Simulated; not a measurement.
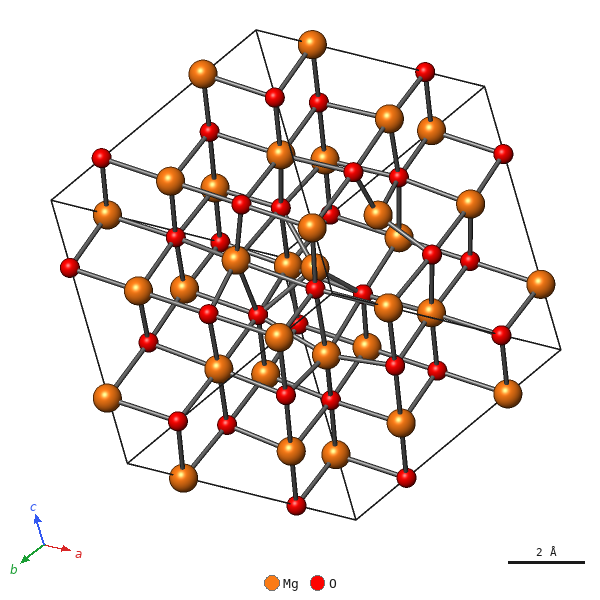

We look at a ball-and-stick model of the crystal from a general direction. The parallelepiped is the supercell. The host is MgO, in a cell of 32 sites, and the cell carries a charge of +1.

> What imperfection does the supercell contain?

An interstitial magnesium atom. It is bonded to four O at about 1.9 to 2.0 Å.

Theory: DFT PBE, scalar-relativistic, plane waves, PAW. Numerical settings: E_cut = 420 eV, a 2×2×2 k-point grid, Gaussian smearing of 0.01 eV, collinear spins.

> Is the defect magnetic?

Yes, a net moment of 1.0 μB per cell in this solution.

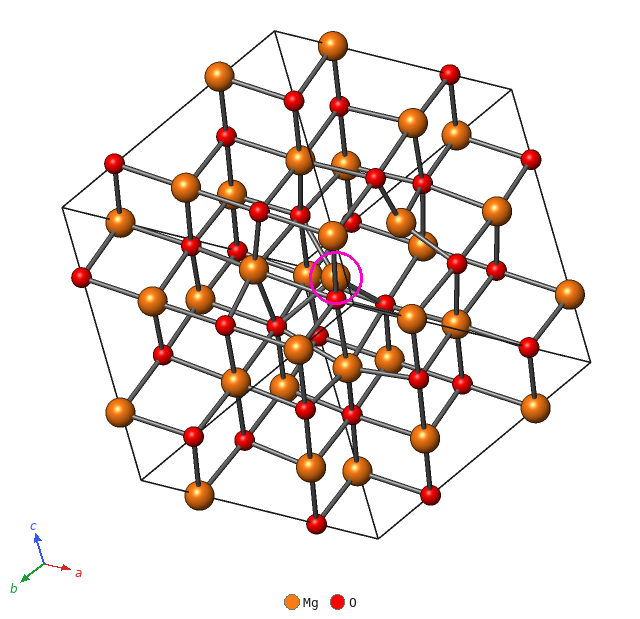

The same cell with a ring at the defect's site.

The atoms were relaxed in the host's cell with the program, DFT PBE, scalar-relativistic, plane waves, PAW.

Run time: the PBE relaxation behind this (33 atoms in its input) needed 1.7 min of wall time on 4 threads of Intel Xeon Platinum 8488C (Sapphire Rapids), with a peak memory of 1.4 GiB. The machine was shared with other jobs. The program was a development build.
